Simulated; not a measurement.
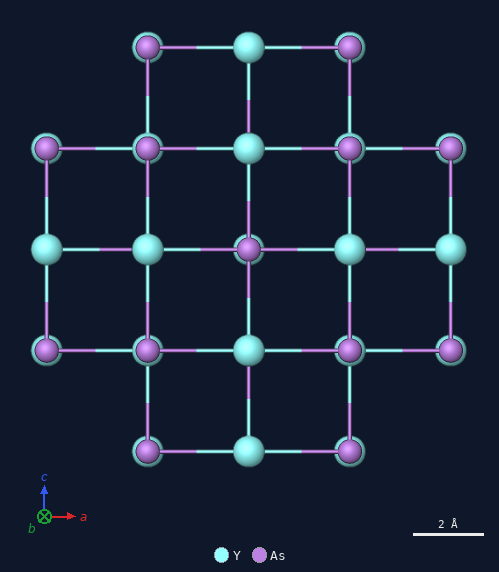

This is the input geometry for a relaxation of a crystal of YAs (set up in Fm-3m). The picture is a ball-and-stick view of the conventional cell (4 times the calculation's cell), seen along the b axis. Lengths and directions refer to the drawn axes.

All numbers below come from an electronic-structure code, DFT PBE, scalar-relativistic, plane waves, PAW.

The input:
```yaml
crystal:
  lattice:
    - [0.0, 2.893, 2.893]
    - [2.893, 0.0, 2.893]
    - [2.893, 2.893, 0.0]
  atoms:
    - { symbol: "Y", position: [0.0, 0.0, 0.0] }
    - { symbol: As, position: [0.5, 0.5, 0.5] }
basis:
  ecutwfc: 420
kpoints:
  mp_grid: { grid: [12, 12, 12] }
hamiltonian:
  xc: pbe
scf:
  occupations: { method: gaussian, width: 0.1 }
output:
  forces: true
  stress: true
  eigenvalues: true
  write_density: true
  write_potential: true
  elf: true
  volumetric_format: npy
relax:
  adjacent_minimum: "off"
  f_tol: 0.005
  max_steps: 80
  cell: { stress_tol: 0.05 }
```

Command:
```bash
dft run input.yaml --threads 1 --pin off --max-ram 2560MiB --backend cpu --events-out ev --progress --plain --runs-dir out
```

> What does the optimiser find from here?

Over 2 accepted moves (4 points after the start) the energy falls by 4.8 meV per cell of the calculation. All forces vanish by symmetry, so only the cell relaxes. The pressure goes from 1.60 to 0.00 GPa. The line search rejected the trial step at point 1 of the run. The SCF was repeated once at an unchanged geometry on a basis and grid sized afresh for the cell, which shifted the energy by 0.1 meV per cell of the calculation at most. No atom moves by more than 0.005 Å relative to the cell. The drawn cell changes as follows: a = b = c 5.786 → 5.825 Å (+0.7 %); the volume changes by +2.0 %. Some distances before and after: Y1–As2 2.893 → 2.913 Å. The space group stays Fm-3m (No. 225).

Time and hardware: a run of the PBE cell relaxation behind this (2 atoms in its input) took 14 s (wall time) on one thread of Arm Neoverse V2, with a peak memory of 0.38 GiB. The host was shared, and the program was a development build.
